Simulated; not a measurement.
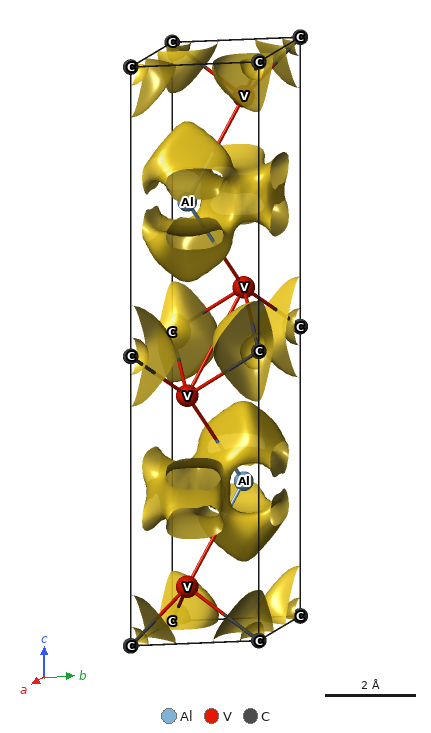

The picture shows: AlV₂C. Isosurface of the electron localisation function at 0.55 (yellow), seen slightly off an axis. Only the valence region is drawn (cores and ρ < 0.01 e/Å³ removed). Sticks mark near contacts.

Space group P6₃/mmc; a cell that goes back to a database of computed crystals (as listed there, or changed since), not necessarily the ambient phase; computed without spin polarisation.

The calculation used DFT PBE, scalar-relativistic, plane waves, PAW.

```
CELL_PARAMETERS angstrom
2.90645 0.00000 0.00000
-1.45322 2.51706 0.00000
0.00000 0.00000 13.13471
ATOMIC_POSITIONS crystal
Al 0.33333 0.66667 0.25000
Al 0.66667 0.33333 0.75000
V 0.33333 0.66667 0.58497
V 0.66667 0.33333 0.41503
V 0.66667 0.33333 0.08497
V 0.33333 0.66667 0.91503
C 0.00000 0.00000 0.00000
C 0.00000 0.00000 0.50000
```

Identify the bonds, lone pairs and shells in this picture.

Answer. The ELF exceeds this value in two regions wrapped around C (the valence shell of each) and sheets that run through the cell in two directions, counted in one cell of 8 atoms. Any copies at cell faces, edges or corners count once. Profiles from the grid: V–C (2.02 Å): the ELF peaks at about 0.75 in the valence shell of C, 0.7 Å from its nucleus, and is about 0.25 at the midpoint. Al–V (2.74 Å): the ELF is about 0.45 at the midpoint.

Does the calculation make it a metal, or give it a gap?

Answer. It is gapless in this calculation (a metal or semimetal).

Timing: a run of the PBE cell relaxation behind this (8 atoms in its input) needed 62 s of wall time on 2 threads of AMD EPYC 7R43 (Zen 3), with a peak memory of 0.62 GiB. The command was `dft run input.yaml --threads 2 --pin off --max-ram 5120MiB --backend cpu --events-out ev --progress --plain --runs-dir out`. The host was shared, so the time is rough. The program was a development build.
